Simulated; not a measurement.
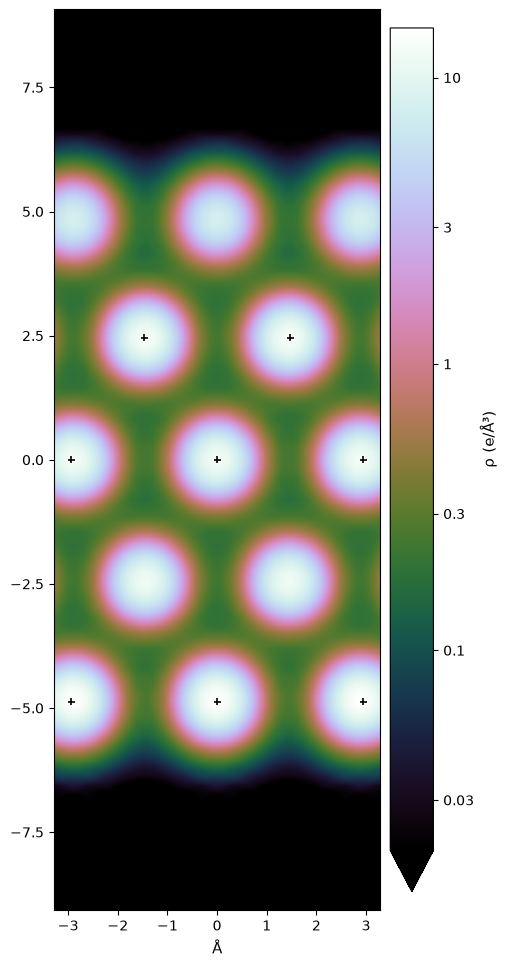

The valence charge density (pseudo) on a plane through atoms (crosses mark nuclei in the plane).

The calculation used an electronic-structure code, DFT PBE, scalar-relativistic, plane waves, PAW.

Candidates:
A. TaC, a = 4.48 Å, b = 4.48 Å, c = 4.48 Å, α = 90.00°, β = 90.00°, γ = 90.00°. Space group Fm-3m; computed without spin polarisation.
B. Au (slab), a = 2.94 Å, b = 7.20 Å, c = 25.19 Å, α = 90.00°, β = 90.00°, γ = 90.00°. Computed without spin polarisation.
C. Sn2Pt (slab), a = 4.63 Å, b = 4.63 Å, c = 25.41 Å, α = 90.00°, β = 90.00°, γ = 120.00°. 

> Which system is this?

Candidate B: Au on the (010) plane of the calculation cell, a cut from vacuum to vacuum, which holds Au. Au–Au (2.87 Å): the density is about 0.3 e/Å³ at the midpoint. Au–Au (2.94 Å): the density is about 0.25 e/Å³ at the midpoint.

Run times: 3 timed runs behind this (inputs of 2 to 13 atoms) needed 3.9 s to 3.3 min of wall time each, on 2 to 8 threads of various Arm Neoverse and Intel Xeon processors. The hosts were shared with other jobs. The program was a development build.
